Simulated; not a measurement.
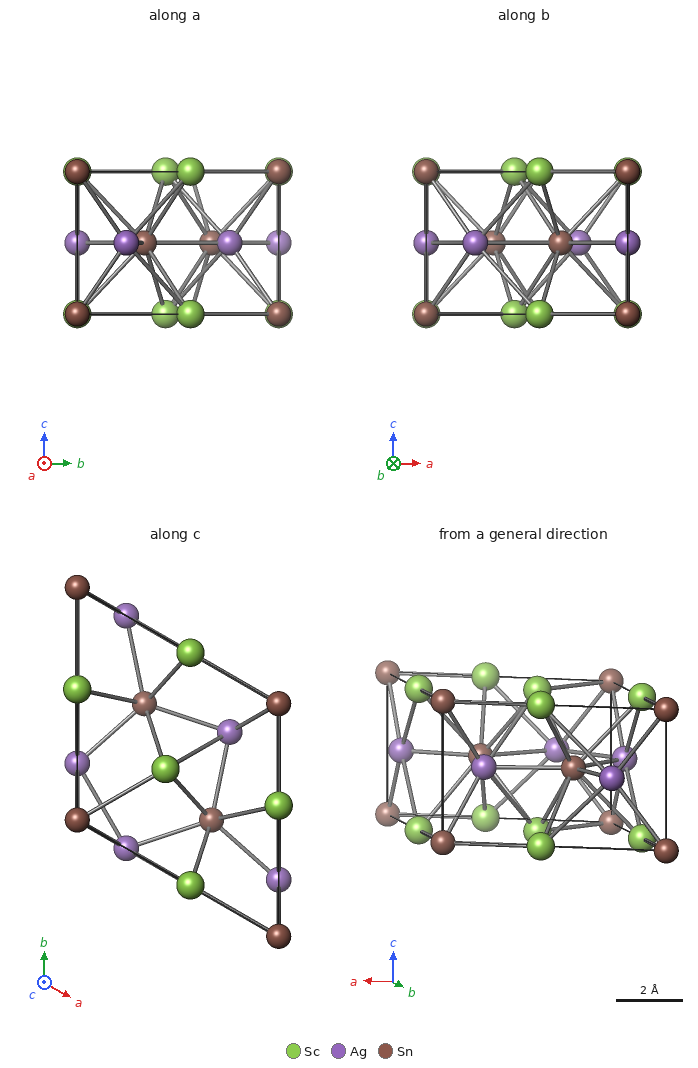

Shown here is a ball-and-stick view of the crystal, taken along the a axis, along the b axis, along the c axis and from a general direction. Lines trace the edges of the conventional unit cell.

Connected in the drawing: Ag–Ag up to 3.13 Å, Ag–Sc up to 3.45 Å, Ag–Sn up to 3.06 Å, Sc–Sn up to 3.37 Å (cut-off distances).

Question: Determine the stoichiometry.

Answer: ScAgSn. The cell holds 3 Sc, 3 Ag, 3 Sn, counting shared atoms by their share.

Question: To which lattice type does it belong?

Answer: Primitive hexagonal.

Question: Which of the 230 space groups is it?

Answer: P-62m (No. 189), with Sc on 3f, Ag on 3g, Sn on 2d and Sn on 1a.

It goes back to a measured structure from the Crystallography Open Database. Earlier steps of the study may have refined or changed the cell and positions. A calculation with the program used it as input.

The PBE single point behind this (9 atoms in its input) took 19 s of wall time on 2 threads (processor not recorded). Command: `dft run input.yaml --threads 2 --pin off --max-ram 2662MiB --backend cpu --events-out ev --progress --plain --runs-dir out`. The program was a development build.
